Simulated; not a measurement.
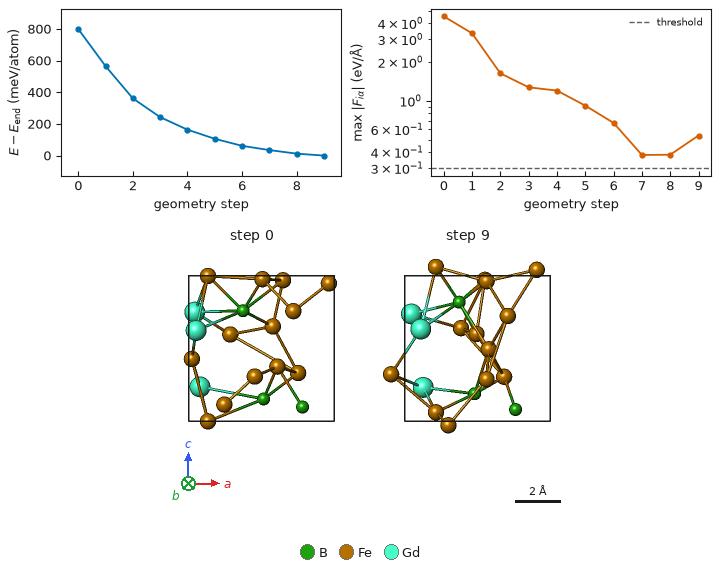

First and last geometry of a relaxation of an amorphous cell of composition GdFe4B (coarse preliminary run), with the history of the run. Style: ball-and-stick. Shown: the cell of the calculation, along the b axis.

Computed with DFT PBE, scalar-relativistic, plane waves, PAW.

Input
```yaml
crystal:
  lattice:
    - [6.6041706097, 0.0, 0.0]
    - [0.0, 6.6041706097, 0.0]
    - [0.0, 0.0, 6.6041706097]
  atoms:
    - { symbol: B, position: [0.7829613961, 0.4416836849, 0.0967654691], spin: 0.15 }
    - { symbol: B, position: [0.515075575, 0.6286248159, 0.1524518368], spin: 0.15 }
    - { symbol: B, position: [0.3738703351, 0.5325942593, 0.7594589796], spin: 0.15 }
    - { symbol: Fe, position: [0.1323602754, 0.5040916104, 0.9983101424], spin: 2.188 }
    - { symbol: Fe, position: [0.2448109567, 0.1194315419, 0.1136620083], spin: 2.188 }
    - { symbol: Fe, position: [0.2855007374, 0.9647674584, 0.5961777077], spin: 2.188 }
    - { symbol: Fe, position: [0.6483044699, 0.7500249953, 0.969061348], spin: 2.188 }
    - { symbol: Fe, position: [0.7194230708, 0.1700413239, 0.7564665044], spin: 2.188 }
    - { symbol: Fe, position: [0.5070732286, 0.3424963649, 0.9763416916], spin: 2.188 }
    - { symbol: Fe, position: [0.609608814, 0.4343939741, 0.375012646], spin: 2.188 }
    - { symbol: Fe, position: [0.9640403532, 0.2429092952, 0.947420854], spin: 2.188 }
    - { symbol: Fe, position: [0.4540870715, 0.1264979812, 0.3066400714], spin: 2.188 }
    - { symbol: Fe, position: [0.0217430655, 0.4873450191, 0.4276546933], spin: 2.188 }
    - { symbol: Fe, position: [0.5783248011, 0.7861800002, 0.6517995673], spin: 2.188 }
    - { symbol: Fe, position: [0.7520997073, 0.8513671658, 0.3307874957], spin: 2.188 }
    - { symbol: Gd, position: [0.0413831013, 0.7999740226, 0.7499224063], spin: 7.465 }
    - { symbol: Gd, position: [0.0504399235, 0.211466118, 0.6236159412], spin: 7.465 }
    - { symbol: Gd, position: [0.0775029953, 0.8579584558, 0.2358626712], spin: 7.465 }
basis:
  ecutwfc: 420
kpoints:
  mp_grid: { grid: [1, 1, 1] }
hamiltonian:
  xc: pbe
scf:
  occupations: { method: gaussian, width: 0.1 }
  lower_state_search: "off"
  convergence: { dr2_threshold: 0.0001 }
output:
  forces: true
  stress: false
  eigenvalues: true
  populations: true
  hubbard: { sites: [{ species: Gd, l: f }] }
magnetization:
  spin_polarized: true
relax:
  adjacent_minimum: "off"
  f_tol: 0.3
  max_steps: 10
```

Run as
```bash
dft run input.yaml --threads 8 --pin off --max-ram 14336MiB --backend cpu --events-out ev --progress --plain --runs-dir out
```

What do the curves and the structures tell?

Answer. The relaxation stopped without meeting its thresholds, so the last structure isn't shown to be converged. It used up its limit of 10 steps. The largest move is that of Fe13, 1.04 Å along [−1 0 −1]. Largest moves by element: Fe 1.04 Å, B 0.81 Å, Gd 0.80 Å. The cell doesn't change. Near-neighbour distances that change, for instance: Fe5–Fe6 3.577 → 2.321 Å, Fe5–Fe7 3.737 → 2.518 Å, Fe11–Fe12 4.191 → 2.978 Å, Fe11–Fe13 3.579 → 2.392 Å. New near contacts form, among them: B1–Fe15 (3.12 → 2.05 Å), Fe10–Fe14 (2.96 → 2.36 Å), Fe11–Fe13 (3.58 → 2.39 Å), Fe13–Fe15 (3.06 → 2.39 Å). Near contacts open, among them: B1–Fe10 (2.17 → 3.17 Å). Bond angles that change, for instance: Fe4–Fe13–Fe10 97.4° → 162.4°, Gd17–Fe13–Gd18 165.2° → 103.1°, B1–Fe13–Gd17 115.1° → 173.3°. Over 9 geometry steps the energy falls by 800 meV per atom. The largest force component goes from 4.5 to 0.54 eV/Å. The program noted that the starting moments weren't kept.

```json
{"step": "0", "E − E(0), meV/atom": "0.00", "largest force component, eV/Å": "4.5240"}
{"step": "1", "E − E(0), meV/atom": "-234.67", "largest force component, eV/Å": "3.3399"}
{"step": "2", "E − E(0), meV/atom": "-438.20", "largest force component, eV/Å": "1.6335"}
{"step": "3", "E − E(0), meV/atom": "-556.83", "largest force component, eV/Å": "1.2736"}
{"step": "4", "E − E(0), meV/atom": "-636.00", "largest force component, eV/Å": "1.2007"}
{"step": "5", "E − E(0), meV/atom": "-693.61", "largest force component, eV/Å": "0.9180"}
{"step": "6", "E − E(0), meV/atom": "-738.05", "largest force component, eV/Å": "0.6739"}
{"step": "7", "E − E(0), meV/atom": "-764.88", "largest force component, eV/Å": "0.3803"}
{"step": "8", "E − E(0), meV/atom": "-787.49", "largest force component, eV/Å": "0.3819"}
{"step": "9", "E − E(0), meV/atom": "-799.61", "largest force component, eV/Å": "0.5382"}
```

Limits of the set-up: the periodic images lie only 6.6 Å apart, so the values are limited by the cell's size.

Time and hardware: the PBE relaxation behind this (18 atoms in its input) lasted 48 s of wall time on 8 threads of Arm Neoverse V1, with a peak memory of 0.66 GiB. The host was shared, and the program was a development build.
